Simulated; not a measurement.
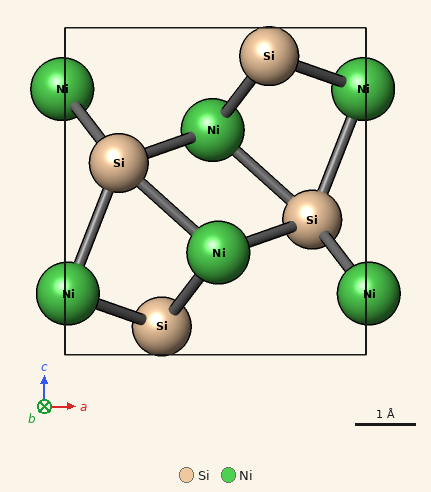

Figure 1. The input geometry (ball-and-stick view of the cell of the calculation, along the b axis). An atom can appear more than once, as a periodic image. Near neighbours in the periodic cell (some may lie outside the picture): Si has 6 Ni at 2.26 to 2.38 Å; Ni has 6 Si at 2.26 to 2.38 Å.

Band-structure calculation of NiSi

NiSi (8 atoms in the cell), computed with DFT PBEsol, scalar-relativistic, plane waves, PAW, no spin polarisation.

The structure derives from an entry of the Crystallography Open Database. Figures and captions count atoms from 1; the log counts them from 0 in places.

Input file
```yaml
crystal:
  lattice:
    - [5.087828292, 0.0, 0.0]
    - [0.0, 3.3577714997, 0.0]
    - [0.0, 0.0, 5.527830168]
  atoms:
    - { symbol: Si, position: [0.3214276653, 0.75, 0.0865554849] }
    - { symbol: Si, position: [0.1785723347, 0.25, 0.5865554849] }
    - { symbol: Si, position: [0.8214276653, 0.75, 0.4134445151] }
    - { symbol: Si, position: [0.6785723347, 0.25, 0.9134445151] }
    - { symbol: Ni, position: [0.0093007266, 0.25, 0.1873863651] }
    - { symbol: Ni, position: [0.4906992734, 0.75, 0.6873863651] }
    - { symbol: Ni, position: [0.5093007266, 0.25, 0.3126136349] }
    - { symbol: Ni, position: [0.9906992734, 0.75, 0.8126136349] }
basis:
  ecutwfc: 420
kpoints:
  mp_grid: { grid: [8, 10, 6] }
  band_path:
    path:
      - [[0.0, 0.0, 0.0], [0.5, 0.0, 0.0], [0.5, 0.5, 0.0], [0.0, 0.5, 0.0], [0.0, 0.0, 0.0], [0.0, 0.0, 0.5], [0.5, 0.0, 0.5], [0.5, 0.5, 0.5], [0.0, 0.5, 0.5], [0.0, 0.0, 0.5]]
      - [[0.5, 0.0, 0.0], [0.5, 0.0, 0.5]]
      - [[0.0, 0.5, 0.0], [0.0, 0.5, 0.5]]
      - [[0.5, 0.5, 0.0], [0.5, 0.5, 0.5]]
    npoints: 14
hamiltonian:
  xc: pbesol
scf:
  occupations: { method: gaussian, width: 0.1 }
  n_extra_bands: 20
output:
  forces: true
  stress: true
  eigenvalues: true
  populations: true
  dos: { projected: true, de: 0.02, nscf_kmesh: { grid: [12, 15, 9] } }
  bader: true
```

Launched with:
```bash
dft run input.yaml --threads 2 --pin off --max-ram 5120MiB --backend cpu --events-out ev --progress --plain --runs-dir out
```

Output
```
scf.n_extra_bands = 20 over 44 filled bands (N_el = 88.0): the run solves 64 bands
Engine: dft, aarch64-unknown-linux-gnu
Pseudopotentials: kind: paw
Pseudopotential: Si, paw, valence charge 4, recommended cutoff 420 eV (normal), Si.paw
Pseudopotential: Ni, paw, valence charge 18, recommended cutoff 420 eV (normal), Ni.paw
Functional definition: PBEsol
  exchange = pbesol_x
  correlation = pbesol_c
Crystal: 8 atoms, lattice volume = 94.436 Å³
Basis set: ecut = 420 eV, 1845 PW (Γ), exchange–correlation on 72×48×80 points (8 copies of the dense FFT grid, shifted against one another)
Bands: 64, of which v1, the nominal top of the filled ones, is band 44 counted from 1 (43 counted from 0)
Symmetry: 8 space group operations
Space group: Pnma (ITA 62), of the structure as read, at distance tolerance 4.6e-5 Å
k-points: 120 of 480
Non-local potential: Si, projectors of the file, l = 0: 2, l = 1: 2, l = 2: 2
Non-local potential: Ni, projectors of the file, l = 0: 3, l = 1: 2, l = 2: 3, l = 3: 1
PAW form: soft (Blöchl's): semilocal exchange-correlation on the pseudo side does not see the compensation charge
PAW frozen core: Si, regenerated for the run's functional, and the local potential with it (the file was generated under x = pbe(κ = 0.804, μ = 0.2195149727645171), c = pbe(β = 0.06672455060314922))
PAW frozen core: Ni, regenerated for the run's functional, and the local potential with it (the file was generated under x = pbe(κ = 0.804, μ = 0.2195149727645171), c = pbe(β = 0.06672455060314922))
PAW one-centre angular grid: Si, 110 points (default); XC on 64 Gauss nodes
PAW one-centre angular grid: Ni, 590 points (default); XC on 64 Gauss nodes
Initial density: superposition of atomic densities (neutral atoms: chi_scale 0, normalization atom), corrected by the library's trained network
Initial wavefunctions: pseudopotential atomic-orbital guess
Functional: x = pbesol(κ = 0.804, μ = 0.12345679012345678), c = pbesol(β = 0.046)
SCF iter   1: F=—  HF=-25710.621728 eV  |F-HF|=—  |Δ(HF+E_count)|=         —  Δρ=1.58e-2  dr2=1.23e-1  ethr=1.77e-3  ⟨swp⟩=5.1  Hψ=29497  notcnv=0  defer=805
preconditioner: auto → Kerker (q_TF=auto, 2.696 Å⁻¹)  [metal: Δε(μ)=0.055 eV  Ē_g=10.546 eV  σ=0.100 eV  W_gap=0.30  n_scr=34 (ndim 8)  ℏωp=28.6 eV  f_vac=0.000  D(μ)=1.62/eV (n_scr^D=8)]
SCF iter   2: F=—  HF=-25710.602795 eV  |F-HF|=—  |Δ(HF+E_count)|=   1.89e-2  Δρ=4.43e-3  dr2=9.69e-3  ethr=1.40e-4  ⟨swp⟩=3.0  Hψ=14730  notcnv=0  defer=1490
SCF iter   3: F=—  HF=-25710.601534 eV  |F-HF|=—  |Δ(HF+E_count)|=   1.26e-3  Δρ=1.01e-3  dr2=5.78e-4  ethr=1.10e-5  ⟨swp⟩=1.8  Hψ=7690  notcnv=0  defer=1490
SCF iter   4: F=—  HF=-25710.601372 eV  |F-HF|=—  |Δ(HF+E_count)|=   1.61e-4  Δρ=1.79e-4  dr2=2.96e-5  ethr=6.57e-7  ⟨swp⟩=2.1  Hψ=9016  notcnv=0  defer=1490
SCF iter   5: F=—  HF=-25710.601383 eV  |F-HF|=—  |Δ(HF+E_count)|=   1.04e-5  Δρ=7.43e-5  dr2=4.32e-6  ethr=3.36e-8  ⟨swp⟩=2.0  Hψ=9686  notcnv=0  defer=1490
SCF iter   6: F=—  HF=-25710.601382 eV  |F-HF|=—  |Δ(HF+E_count)|=   8.05e-7  Δρ=2.18e-5  dr2=2.72e-7  ethr=4.91e-9  ⟨swp⟩=2.1  Hψ=8798  notcnv=0  defer=1490
SCF iter   7: F=-25710.601382 eV  HF=-25710.601382 eV  |F-HF|=5.43e-9  |Δ(HF+E_count)|=  9.60e-10  Δρ=4.15e-6  dr2=1.58e-8  ethr=1.14e-10  ⟨swp⟩=10.4  Hψ=37797  notcnv=0
SCF 1 converged in 7 iterations: F = -25710.601382 eV  dr2 = 1.58e-8
  greatest PAW one-centre occupation: 1.001 electrons in one spin orbital (limit 2), on the Ni atom at site 6 (counted from 0), in its partial waves of l = 1
NSCF: frozen V_eff on 172 k-points
NSCF: frozen V_eff on 280 k-points
SCF converged after 7 iterations
Free energy (F): -25710.601382 eV
Harris-Foulkes:  -25710.601382 eV  (|F-HF|=5.43e-9)
Internal energy: -25710.593805 eV  (E = F + TS)
E sigma→0 (E₀):  -25710.597594 eV
Entropy (-TS):   -0.007577 eV (-0.947 meV/atom)
Fermi energy:    15.077436 eV
--- Per-component energies (eV) ---
  E_band       = -1273.702852
  E_kinetic    = 1316.206025
  E_local      = -17712.973254  (includes V_loc(G=0)·N_el)
  E_nonlocal   = 2639.824726
  E_hartree    = 7612.093286
  E_xc         = -568.561019
  E_vxc        = -640.417244  (∫ρ·V_xc dr)
  E_paw        = -8372.988664  (= ΣΔE_a)
  E_vpaw       = -2100.541810  (= ΣTr[D̂ρ^β])
  E_aug_tail   = 0.002172  (compensation charges beyond the density's cutoff)
  E_ewald      = -10625.112476
  E_core_change = 0.915398  (= ΣΔE_core)
  E_smearing   = -0.007577  (= −TS)
  E_closure    = -0.000000  (closes the sum)
  Σ components = -25710.601382   (vs F -25710.601382, Δ=0.00e0)
--- Forces (eV/Å), atoms counted from 1 ---
  atom   1  Si    -0.00036758     0.00000000    -0.00250635
  atom   2  Si     0.00036758    -0.00000000    -0.00250635
  atom   3  Si    -0.00036758     0.00000000     0.00250635
  atom   4  Si     0.00036758    -0.00000000     0.00250635
  atom   5  Ni     0.00326819     0.00000000    -0.00176451
  atom   6  Ni    -0.00326819     0.00000000    -0.00176451
  atom   7  Ni     0.00326819    -0.00000000     0.00176451
  atom   8  Ni    -0.00326819    -0.00000000     0.00176451
  max |Σ_I F_I| component: 4.34e-19 eV/Å
--- Stress (GPa, compression-positive) ---
        0.035015       0.000000      -0.000000
        0.000000       0.032248      -0.000000
       -0.000000      -0.000000      -0.024043
  P = ⅓ Tr σ = 0.0144 GPa (0.144 kbar)
--- Band table (eV; the first three rows and the last of 120) ---
  k-point 0: bands = ["-88.6027", "-88.5983", "-88.5973", "-88.5930", "-49.2128", "-49.2058", "-49.1901", "-49.1763", "-49.1490", "-49.1453", "-49.1418", "-49.1359", "-49.1229", "-49.1170", "-49.0980", "-49.0947", "1.8414", "5.3684", "6.5295", "7.2011", "8.3699", "8.9202", "10.5158", "10.8968", "10.9563", "11.0559", "11.1213", "11.1390", "11.3478", "11.6025", "11.8889", "11.9391", "12.1833", "12.3540", "12.5654", "12.6999", "12.8014", "12.8476", "12.9180", "13.0594", "13.2642", "13.7617", "13.9353", "14.1486", "15.7419", "16.4818", "18.4315", "18.8981", "19.0867", "19.6560", "20.0432", "21.2392", "21.3106", "21.7081", "22.0830", "22.2750", "23.5244", "24.1393", "25.0181", "25.2055", "25.3004", "25.9432", "26.0141", "26.2129"]
  k-point 1: bands = ["-88.6025", "-88.5991", "-88.5965", "-88.5932", "-49.2124", "-49.2065", "-49.1891", "-49.1772", "-49.1487", "-49.1455", "-49.1415", "-49.1364", "-49.1224", "-49.1173", "-49.0978", "-49.0949", "1.9724", "4.7597", "6.9435", "7.2613", "8.3261", "9.2757", "10.1931", "10.8600", "10.9230", "10.9409", "10.9866", "11.3336", "11.3648", "11.6570", "11.8786", "11.8967", "12.2865", "12.4220", "12.5515", "12.5881", "12.6271", "12.8161", "12.8828", "13.0478", "13.4697", "13.8061", "14.1304", "14.2077", "15.9675", "16.8328", "17.8653", "19.1543", "19.1562", "19.2897", "19.5293", "21.2392", "21.4981", "21.8575", "22.0870", "22.3656", "23.8491", "23.8787", "24.1046", "24.6142", "24.7010", "25.8210", "26.3699", "26.6163"]
  k-point 2: bands = ["-88.6020", "-88.6003", "-88.5954", "-88.5936", "-49.2113", "-49.2080", "-49.1864", "-49.1797", "-49.1479", "-49.1461", "-49.1406", "-49.1377", "-49.1211", "-49.1182", "-49.0972", "-49.0955", "2.3604", "3.8214", "7.4273", "7.4835", "8.2046", "9.3335", "9.9956", "10.6627", "10.9997", "11.0482", "11.0616", "11.3336", "11.5949", "11.7724", "11.7924", "11.9500", "12.1763", "12.2052", "12.3903", "12.4711", "12.6498", "12.8457", "13.0011", "13.0875", "13.5174", "13.6942", "14.2784", "15.0086", "15.9123", "16.9215", "17.6386", "18.5251", "19.2022", "19.3720", "19.9801", "21.1831", "21.4387", "21.5556", "21.9597", "22.1335", "22.8243", "23.6583", "24.1043", "24.1201", "24.9221", "24.9267", "26.5370", "27.2625"]
  k-point 119: bands = ["-88.5977", "-88.5977", "-88.5977", "-88.5977", "-49.1980", "-49.1980", "-49.1980", "-49.1980", "-49.1319", "-49.1319", "-49.1319", "-49.1319", "-49.1203", "-49.1203", "-49.1203", "-49.1203", "6.3287", "6.3287", "6.3287", "6.3287", "8.3743", "8.3743", "8.3743", "8.3743", "11.2506", "11.2506", "11.2506", "11.2506", "11.6970", "11.6970", "11.6970", "11.6970", "12.3955", "12.3955", "12.3955", "12.3955", "12.8247", "12.8247", "12.8247", "12.8247", "13.1377", "13.1377", "13.1377", "13.1377", "17.7331", "17.7331", "17.7331", "17.7331", "18.6987", "18.6987", "18.6987", "18.6987", "21.1184", "21.1184", "21.1184", "21.1184", "21.7773", "21.7773", "21.7773", "21.7773", "27.5123", "27.5123", "27.5123", "27.5123"]
--- Löwdin populations: 8 sites ---
  site symbol       q [e]
     0     Si      4.2425
     1     Si      4.2425
     2     Si      4.2425
     3     Si      4.2425
     4     Ni     17.5036
     5     Ni     17.5036
     6     Ni     17.5036
     7     Ni     17.5036
  spilling = 0.011538 (of n_electrons = 88.000000)
--- Bader charges: 8 sites ---
  site symbol  charge [e]  shift [e]
     0     Si      0.5534     0.0073
     1     Si      0.5534     0.0073
     2     Si      0.5534     0.0073
     3     Si      0.5534     0.0073
     4     Ni     -0.5534     0.0073
     5     Ni     -0.5534     0.0073
     6     Ni     -0.5535     0.0073
     7     Ni     -0.5534     0.0073
  estimated error of the sums over rays = 5.8e-4 e
```

File bader_charges.tsv
```
# site	symbol	x_ang	y_ang	z_ang	partial_charge_e	electrons	volume_ang3	relative_density_drop	shared_charge_e	partial_wave_shift_e
# quadrature_error_electrons = 5.8e-4
0	Si	1.6354	2.5183	0.4785	0.55343	13.44657	11.51	-	0.55343	0.00731
1	Si	0.9085	0.8394	3.2424	0.55343	13.44657	11.51	-	0.55343	0.00731
2	Si	4.1793	2.5183	2.2855	0.55343	13.44657	11.51	-	0.55343	0.00731
3	Si	3.4525	0.8394	5.0494	0.55341	13.44659	11.51	-	0.55341	0.00731
4	Ni	0.0473	0.8394	1.0358	-0.55342	28.55342	12.10	-	-0.55342	0.00731
5	Ni	2.4966	2.5183	3.7998	-0.55341	28.55341	12.10	-	-0.55341	0.00731
6	Ni	2.5912	0.8394	1.7281	-0.55346	28.55346	12.10	-	-0.55346	0.00731
7	Ni	5.0405	2.5183	4.4920	-0.55342	28.55342	12.10	-	-0.55342	0.00731
```

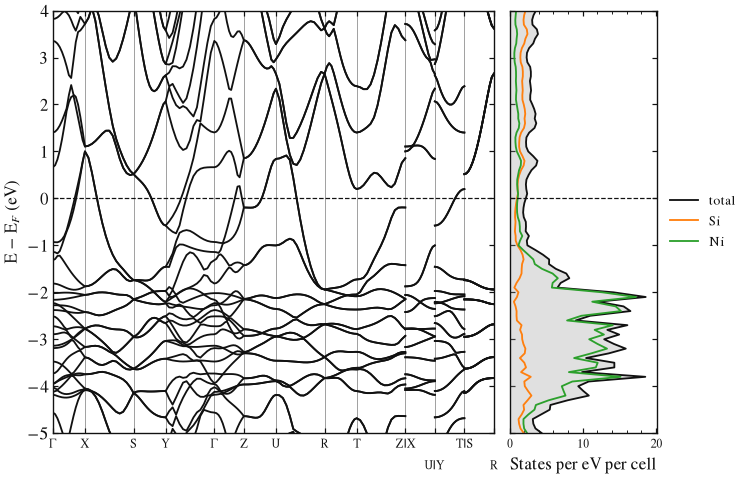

Figure 2. Band structure along Γ–X–S–Y–Γ–Z–U–R–T–Z|X–U|Y–T|S–R and density of states (projected on Löwdin-orthogonalised atomic shells), with energies from the Fermi level. Bands cross the Fermi level: a metal at this level of theory.

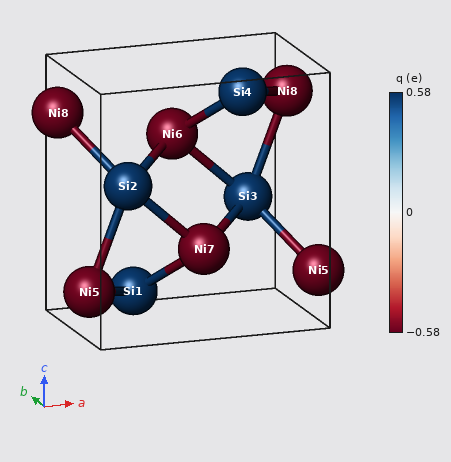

Figure 3. Bader charges, as the colour of each atom (ball-and-stick view of the cell of the calculation, seen slightly off an axis; atoms are numbered from 1 in the order of the input). By element: Si +0.55 and Ni −0.55 e.

Key numbers

| quantity | value |
| --- | --- |
| outcome | converged |
| space group (tolerance 0.01 Å) | Pnma (62) |
| electrons treated | 88 |
| free energy | −25710.6014 eV |
| Fermi energy | 15.077 eV |
| gap on the k-point mesh | none (metallic) |
| pressure | 0.01 GPa |
| largest force (length of the vector) | 0.004 eV/Å |
| hardware | 2 threads of Arm Neoverse V1, 24 GiB of memory available, shared host |
| wall time | 2.3 min (CPU time 4.5 min) |
| peak memory | 1.1 GiB |

Notes

The run has no spin polarisation, so a magnetic state may lie lower.
